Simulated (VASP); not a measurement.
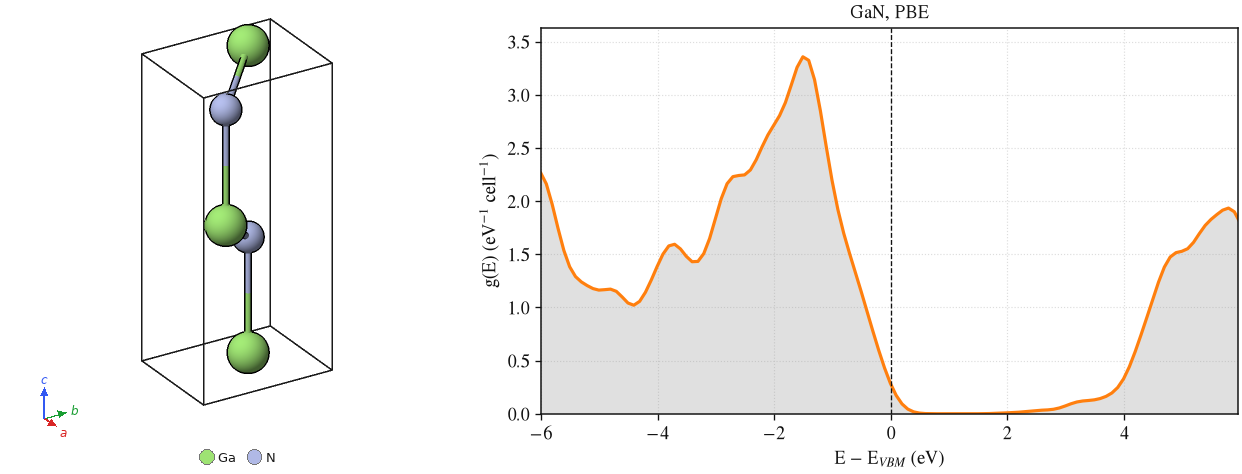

Density of states, beside the structure. Energies are counted from the top of the valence band. The DOS curve is built from the levels of the k mesh with Gaussians 0.55 eV wide, which also blur the band edges; ripples of that width can come from the mesh.

System: wurtzite GaN, space group P6_3mc (No. 186), 4 atoms in the cell; a = 3.180 Å, c = 5.183 Å (hexagonal axes).

VASP; PBE, VASP PAW PBE potentials, release 64 (Ga_d, N), no spin polarisation, no spin-orbit coupling, 12×12×5 k mesh, 520 eV cutoff, Gaussian smearing of 0.03 eV.

Metal or insulator, going by the density of states?

There is a gap; over the k points computed it is 1.95 eV (direct to within 0.02 eV).

Where is the tallest peak of the filled states in the window?

Within the window shown, the tallest peak of the filled states lies 1.5 eV under the valence-band top, at about 3.4 states per eV and cell.

LDA, GGA and most meta-GGA functionals understate gaps. The cell is at 7 GPa in this functional. The cell was derived from a database entry in an earlier step, so it needn't be the measured one.

Cost: the PBE band structure behind this (4 atoms in its input) took 55 s of wall time on 2 MPI ranks of Intel Xeon Platinum 8488C (Sapphire Rapids). Command: `mpirun -np 2 vasp_std > vasp.out`. The host was shared with other jobs.
